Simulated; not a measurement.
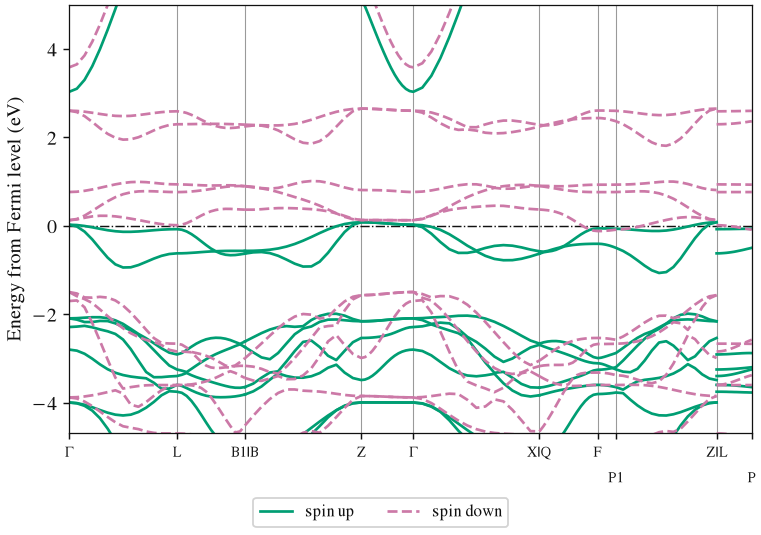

Band structure. Energies are counted from the Fermi level.

What lattice type does the k path imply?

Answer. A rhombohedral lattice: the path Γ–L–B1|B–Z–Γ–X|Q–F–P1–Z|L–P runs through the special points of its Brillouin zone.

Structure: NaFeO₂, space group R-3m (No. 166), 4 atoms in the primitive cell; a = 3.018 Å, c = 16.011 Å (hexagonal axes).

Computed with an electronic-structure code: PBE, built-in PAW, collinear spin, ferromagnetic start, no spin-orbit coupling, 7×7×7 k mesh, 420 eV cutoff, Fermi-Dirac smearing of 0.05 eV.

Is there a gap at the Fermi level?

Answer. A metal: bands cross the Fermi level along this path.

The run ends ferromagnetic, with 4.81 μB a cell. A cell with one magnetic atom can't hold antiferromagnetic order, which such compounds often take. Semilocal functionals often make such compounds metallic where correlation or magnetic order opens a gap, which also shifts bond lengths. The k mesh is thin for a metal, so its Fermi level is uncertain. The cell is at 5 GPa in this functional. The cell is a database's computed one. In reduced coordinates of the cell that was run, L is (0.5, 0, 0), B1 is (0.5, 0.184, −0.184), B is (0.816, 0.5, 0.184), Z is (0.5, 0.5, 0.5), X is (0.342, 0, −0.342), Q is (0.658, 0.342, 0), F is (0.5, 0.5, 0), P1 is (0.658, 0.658, 0.184) and P is (0.816, 0.342, 0.342).

Run time: the PBE band structure behind this (4 atoms in its input) took 7.2 s on 2 threads of Arm Neoverse V2, with a peak memory of 0.39 GiB. The command was `dft run input.yaml --threads 2 --pin off --max-ram 5632MiB --backend cpu --events-out ev --progress --plain --runs-dir out`. The host was shared, so the time is rough. The program was a development build.
